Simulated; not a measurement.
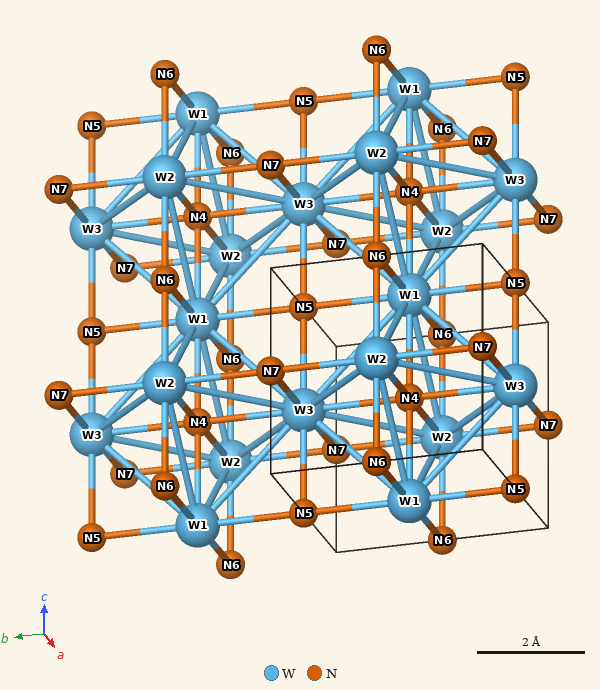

This is crystalline W$_{3}$N$_{4}$ (set up in Pm-3m). The picture is a ball-and-stick view of the cell of the calculation, repeated 1 × 2 × 2 with one cell outlined, seen from a free direction.

All numbers below come from DFT PBEsol, scalar-relativistic, plane waves, PAW. Set-up: plane-wave cutoff 420 eV; k-point mesh 8 × 8 × 8; occupations gaussian; smearing width 0.1 eV; no spin polarisation.

Change: Biaxial strain in the a–b plane, +2.0 %, is applied. The c axis and the atoms are relaxed.

### Predict the response.

Energy change: +19.1 meV per atom. The pressure goes from 0.0 to −9.8 GPa. The principal stresses (compression positive) are 0.0 GPa along c and −14.7 GPa across it. It is metallic before and after. The drawn cell changes as follows: a = b 4.180 → 4.263 Å (+2.0 %), c 4.180 → 4.139 Å (−1.0 %); the volume changes by +3.0 %. No atom moves by more than 0.005 Å relative to the cell. Among the bonded contacts that change: W–W 2.956 → 2.971 to 3.015 Å, N–W 2.090 → 2.069 to 2.132 Å. The space group (tolerance 0.01 Å) goes from Pm-3m (No. 221) to P4/mmm (No. 123).

The changed structure in the same view:

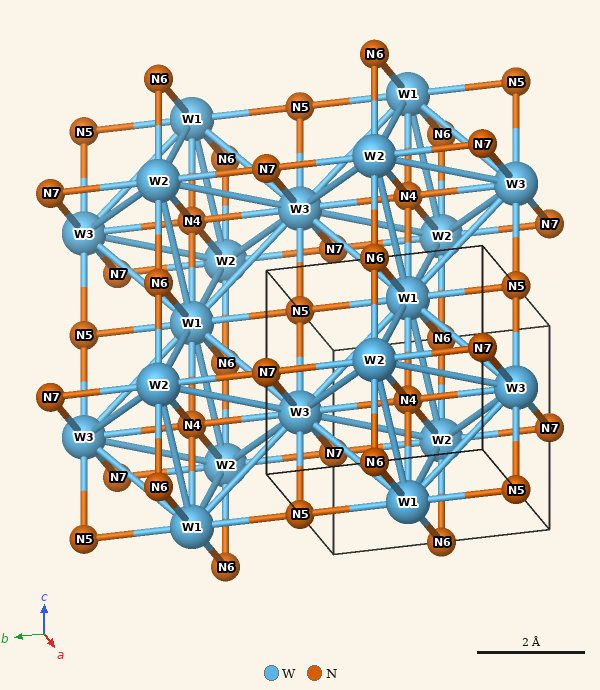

Wall time of the runs with 7 atoms in the input, where recorded: PBEsol single point, 2.7 s; PBEsol cell relaxation, 29 s. They ran on 2 threads of Arm Neoverse V2. The times give a sense of scale, and aren't a controlled comparison. The hosts were shared with other jobs. The program was a development build.
